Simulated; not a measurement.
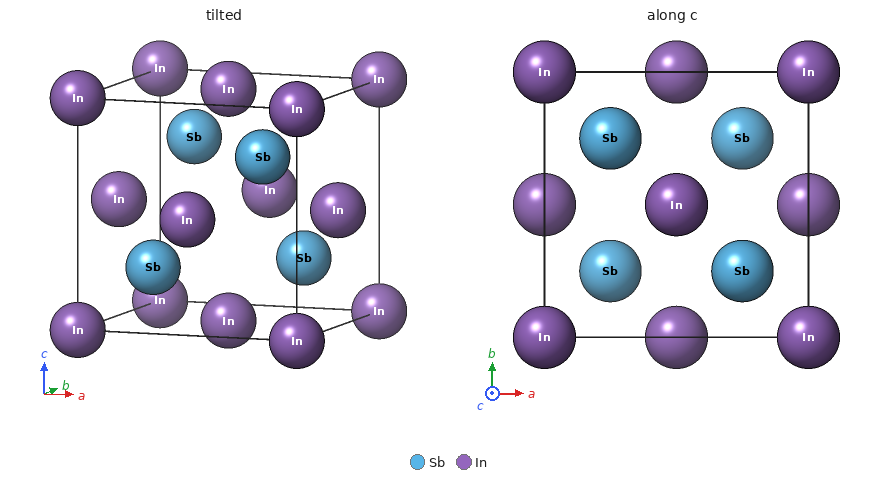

This spheres-only model is shown slightly off an axis and along the c axis. Atoms at the boundary of the drawn cell (a repeat of the simulation cell) (the box) are drawn once for each face, edge or corner they touch.

Describe the arrangement of the atoms.

Formula: InSb. Strictly the space group is I-4m2 (No. 119, within 0.01 Å). It is a distorted form of a face-centred cubic structure, space group F-43m (No. 216) within 0.25 Å: zinc blende (sphalerite type). The cell has 8 atoms, namely 4 In, 4 Sb. Sb is linked to four In in a tetrahedral arrangement. Each In atom has four Sb in a tetrahedral arrangement around it.

The structure comes from a structure as deposited in the Crystallography Open Database. The cell was then strained or its atoms displaced on purpose. It went into a calculation with the program.

The PBEsol single point behind this (2 atoms in its input) took 12 s of wall time on one thread (processor not recorded). The program was a development build.
